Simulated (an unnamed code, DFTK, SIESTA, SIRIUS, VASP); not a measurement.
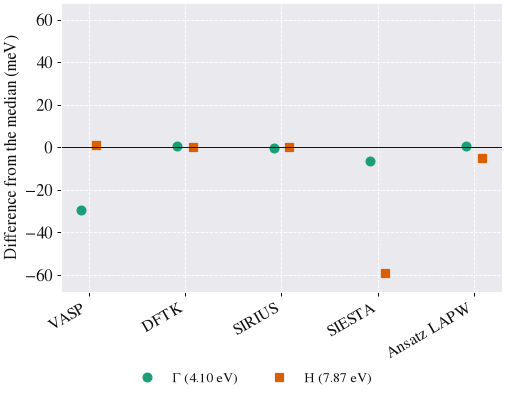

Lowest conduction level at each named k point, counted from the valence-band top at Γ, for CaH$_{2}$O$_{2}$, space group P-3m1, 5 atoms in the cell; a = 3.589 Å, c = 4.911 Å (hexagonal axes). Five programs ran PBEsol (no spin polarisation, no spin-orbit coupling) on the same cell and 9×9×6 k mesh. The plot shows each result less the median of the plane-wave and all-electron runs, which the legend gives.

How well do the programs agree?

Answer. The plane-wave and all-electron programs (DFTK, unnamed-code LAPW, SIRIUS and VASP) agree within 31 meV at these points. SIESTA departs by up to −59 meV (at H).

```csv
program,kind,valence electrons,Γ (eV),H (eV)
VASP,plane waves,24,4.074,7.871
DFTK,plane waves,24,4.104,7.870
SIRIUS,plane waves,24,4.103,7.870
SIESTA,local basis,24,4.097,7.811
unnamed-code LAPW,all-electron,–,4.104,7.865
```

Settings. VASP PAW PBE potentials, release 64 (Ca_sv, O, H), 520 eV cutoff, Fermi-Dirac smearing of 0.05 eV (VASP 6.6.1). dojo.nc.sr.pbesol.v0_4_1.standard.upf (PBEsol), 1143 eV cutoff, Fermi-Dirac smearing of 0.05 eV (DFTK 0.8.2). PseudoDojo 0.4.1 PBEsol standard (scalar relativistic), 1152 eV cutoff, Fermi-Dirac smearing of 0.05 eV (SIRIUS). PseudoDojo 0.4 standard (PBEsol files), Fermi-Dirac smearing of 0.05 eV (SIESTA). all-electron LAPW, Fermi-Dirac smearing of 0.05 eV (unnamed code).

LDA, GGA and most meta-GGA functionals understate gaps. VASP: the PAW data sets were made with another functional. SIESTA: the basis of atomic orbitals isn't converged, which shifts gaps and empty levels.

Time and hardware:

|  | DFTK | unnamed code | SIRIUS | VASP | SIESTA |
| --- | --- | --- | --- | --- | --- |
| wall time | – | 28 s | – | – | – |
| run on | 1 thread | 4 threads | 1 thread | 2 cores (one MPI rank each) | 1 thread |
| processor | AMD EPYC (Zen 3) | Arm Neoverse V1 | Arm Neoverse V1 | Intel Xeon Platinum 8259CL (Skylake/Cascade Lake) | Arm Neoverse V2 |
| launch command | `julia --threads=1 run.jl` | `dft run input.yaml --threads 4 --pin off --max-ram 12288MiB --backend cpu --events-out ev --progress --plain --runs-dir out` | several commands | `mpirun -np 2 vasp_std > vasp.out` | `siesta CaH2O2.fdf > CaH2O2.out 2>&1` |

Each run was timed once on a shared host, so it is rough. A time includes anything else that the run computed. The unnamed code was a development build.
